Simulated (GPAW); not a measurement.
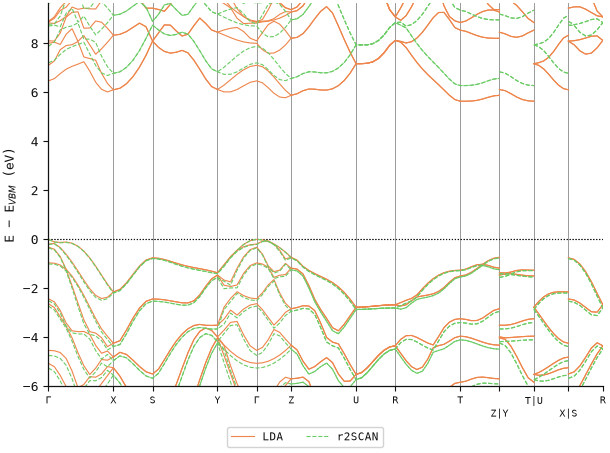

Band structures of BN, space group Pnma, 8 atoms in the cell (a = 4.88 Å, b = 2.59 Å, c = 4.29 Å, α = 90.00°, β = 90.00°, γ = 90.00°), by two methods on the same cell. Each is counted from its own valence-band top.

How do the methods compare?

LDA gives a gap of 5.64 eV along the path and r2SCAN gives a gap of 6.28 eV along the path. Over the top 3 filled bands the two differ by 0.06 eV on average.

Settings. LDA: the program's PAW data sets (release 1.2.1) made for this functional, no spin polarisation, no spin-orbit coupling, 4×7×4 k mesh, 800 eV cutoff, Fermi-Dirac smearing of 0.05 eV (GPAW). r2SCAN: GPAW PAW data sets (gpaw-data 1.2.1), no spin polarisation, no spin-orbit coupling, 4×7×4 k mesh, 800 eV cutoff, Fermi-Dirac smearing of 0.05 eV (GPAW 26.7.0).

In reduced coordinates of the cell that was run, X is (0, 0.5, 0), S is (0, 0.5, 0.5), Y is (0, 0, 0.5), Z is (0.5, 0, 0), U is (0.5, 0.5, 0), R is (0.5, 0.5, 0.5) and T is (0.5, 0, 0.5). The cell is at −13 GPa in LDA and −6 GPa in r2SCAN. LDA, GGA and most meta-GGA functionals understate gaps. The usual form of BN is layered hexagonal. r2SCAN: the PAW data sets were made with another functional.

Wall-clock times with 8 atoms in the input: LDA band structure, 6.1 min; r2SCAN band structure, 18 min. They ran on one thread of Intel Xeon at 2.5 GHz (Skylake/Cascade Lake). This isn't a like-for-like benchmark. The hosts were shared, so the times are rough.
